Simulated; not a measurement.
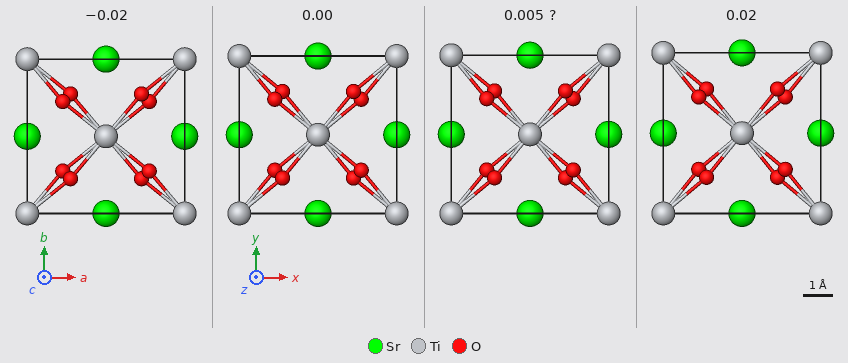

A scan of a crystal of SrTiO3 (I4/mcm): the cell is strained along y alone, with the atoms kept at their fractional coordinates. x, y and z are the Cartesian axes of the input. The picture is a ball-and-stick view of the conventional cell (2 times the calculation's cell), seen along the c axis. Lengths and directions refer to the drawn axes.

Method: DFT PBEsol, scalar-relativistic, plane waves, PAW. Settings: plane-wave cutoff 420 eV; k-point mesh 8 × 8 × 8; occupations gaussian; smearing width 0.05 eV; no spin polarisation. Energies (free energies at the smearing named) are counted from the relaxed crystal.

```tsv
strain	E − E(ref) (meV/atom)
−0.0200	5.19
−0.0150	2.90
−0.0100	1.27
−0.0050	0.31
0.0000	0.00
0.0050	?
0.0100	1.21
0.0150	2.69
0.0175	3.65
0.0200	4.74
```

Estimate the missing energy from the other rows, and compare with the calculation.

Answer. A straight line between the two neighbours gives 0.60 meV/atom. A cubic through the four nearest rows (−0.0050, 0.0000, 0.0100, 0.0150) gives, with Lagrange weights, (−0.1667)(0.31) + (0.6667)(0.00) + (0.6667)(1.21) + (−0.1667)(2.69) = 0.31 meV/atom. The calculation gives 0.29 meV/atom, so the cubic is 0.02 meV/atom too high and the straight line 0.31 meV/atom too high, as the curve bends upwards here.

The whole profile:

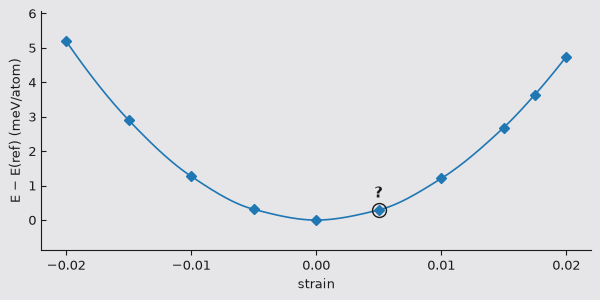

Time and hardware: 10 of the runs behind this (PBEsol single point; inputs of 10 atoms) took 31 to 51 s of wall time each (median 35 s), on 2 threads of Intel Xeon at 2.5 GHz (Skylake/Cascade Lake). Launch command: `dft run input.yaml --threads 2 --pin off --max-ram 5120MiB --backend cpu --events-out ev --progress --plain --runs-dir out`. The hosts were shared, and the program was a development build.
